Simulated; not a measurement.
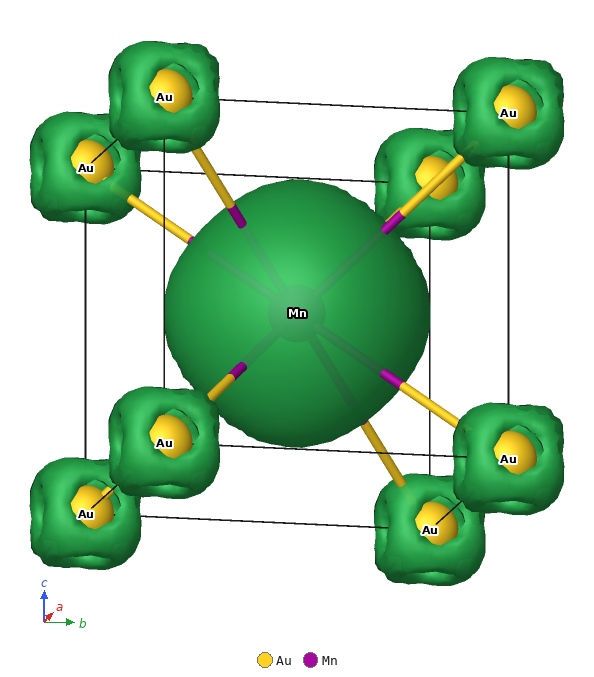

Figure. MnAu. Isosurface of the magnetisation density (up minus down) at +0.06 e/Å³ (green), seen at an oblique angle. Sticks mark near contacts.

Space group Pm-3m; a structure from a database of computed crystals, not necessarily the ambient phase; spin-polarised.

Level of theory: Kohn-Sham DFT of a periodic cell, PBE, built-in PAW.

Core electrons are frozen (PAW), and the valence fields are smoothed inside the atomic spheres.

```yaml
crystal:
  lattice:
    - [3.20776, 0.00000, 0.00000]
    - [0.00000, 3.20776, 0.00000]
    - [0.00000, 0.00000, 3.20776]
  atoms:
    - { symbol: Au, position: [0.00000, 0.00000, 0.00000] }
    - { symbol: Mn, position: [0.50000, 0.50000, 0.50000] }
```

**Where is the spin, and how is it ordered?**

The spin density sits on Mn: +3.9 μB in one cell of 2 atoms, with smaller moments on other sites: Au (up to +0.08 μB): parallel moments, as they must be, since the calculation's own cell holds one magnetic site. The cell of the calculation (2 atoms) carries 4.1 μB of net spin moment.

Run time: the PBE single point behind this (2 atoms in its input) needed 5.5 s (wall time) on 2 threads of Arm Neoverse N1, with a peak memory of 0.33 GiB. Command: `dft run input.yaml --threads 2 --pin off --max-ram 5632MiB --backend cpu --events-out ev --progress --plain --runs-dir out`. The host was shared with other jobs. The program was a development build.
